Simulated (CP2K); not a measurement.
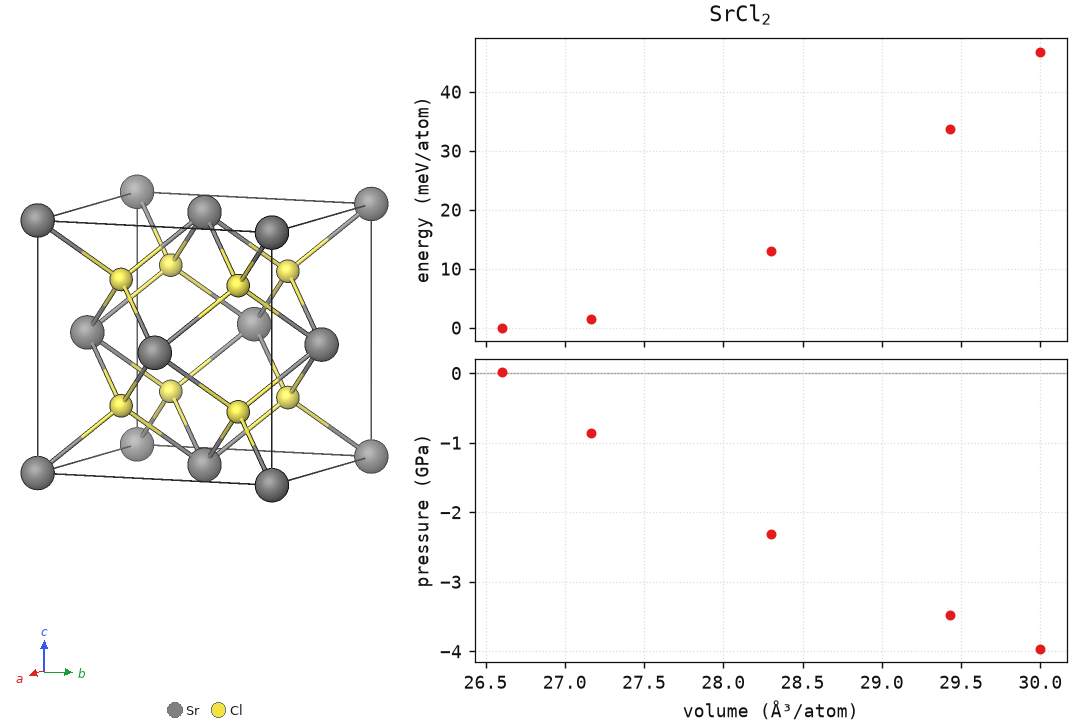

Plotted: energy and pressure against volume for SrCl₂, space group Fm-3m (No. 225). The conventional cell is drawn beside the plot.

Cell as given: a = 4.933 Å, b = 4.933 Å, c = 4.933 Å, α = 60.00°, β = 60.00°, γ = 60.00°; 3 atoms.

Calculation (CP2K 2026.2): DFT in Gaussian orbitals with a plane-wave density, no spin polarisation; energies at scaled volumes of the given cell, shape and fractions fixed, counted from the fit's minimum, third-order Birch-Murnaghan fit. Level: LDA.

- k mesh: 7×7×7
- occupations: Fermi–Dirac
- smearing width: 0.05 eV
- potentials: GTH PADE with UZH TZVP basis
- density cutoff: 8163 eV
- program settings: ngrids 5, basis sets Sr TZVP-MOLOPT-PBE-GTH-q10, basis sets Cl TZVP-MOLOPT-PBE-GTH-q7, cutoff ry 600 Ry, rel cutoff ry 60 Ry

The points at volume 27.73 Å³/atom and 28.86 Å³/atom are left out of the plot. What values does the calculation give there?

| volume (Å³/atom) | energy (meV/atom) | pressure (GPa) |
| --- | --- | --- |
| 27.73 | 5.97 | −1.64 |
| 28.86 | 22.30 | −2.93 |

Limits of the calculation: the fit and the printed pressures may not fully agree, or the minimum may lie near the end of the range.

Cost: the LDA equation of state behind this (3 atoms in its input) took 87 s (wall time) on one thread of Arm Neoverse V2. The host was shared with other jobs, which can slow a run.
